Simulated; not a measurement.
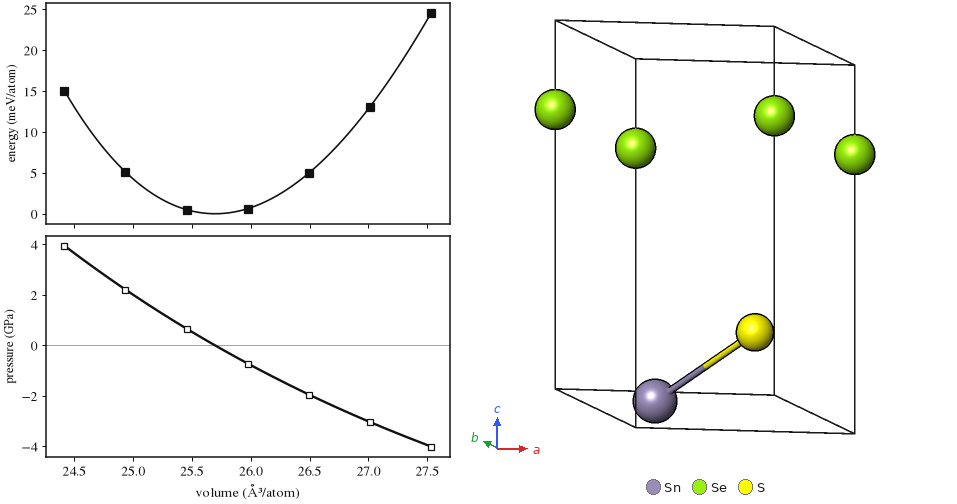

Computed with an electronic-structure code: plane-wave DFT, no spin polarisation; energies at scaled volumes of the given cell, shape and fractions fixed, counted from the fit's minimum, third-order Birch-Murnaghan fit. Level: PBEsol.

- k mesh: 8×8×4
- occupations: Fermi–Dirac
- smearing width: 0.05 eV
- potentials: built-in PAW
- wave cutoff: 420 eV
- density cutoff: 1680 eV

Cell as given: a = 3.760 Å, b = 3.760 Å, c = 6.364 Å, α = 90.00°, β = 90.00°, γ = 120.00°; 3 atoms.

**Figure.** Energy and pressure against volume for SnSeS, space group P3m1 (No. 156). The conventional cell is drawn beside the plot.

A third-order Birch–Murnaghan fit gives V0 = 25.70 Å³/atom, B0 = 68.5 GPa and B′ = 4.8. The energy is 15.05 meV/atom at volume 24.42 Å³/atom and 24.56 meV/atom at 27.53 Å³/atom; the lowest computed point is at volume 25.46 Å³/atom (0.49 meV/atom). The pressure falls from 3.95 GPa at volume 24.42 Å³/atom to −4.01 GPa at 27.53 Å³/atom, and changes sign near 25.70 Å³/atom.

Keep in mind: the atomic fractions, and in a volume scan the shape, are frozen while scaling, which makes layered, chain and framework solids too stiff.

Run time: a run of the PBEsol equation of state behind this (3 atoms in its input) took 30 s on one thread of Intel Xeon at 2.3 GHz. The host was shared, so the time is rough. The program was a development build.
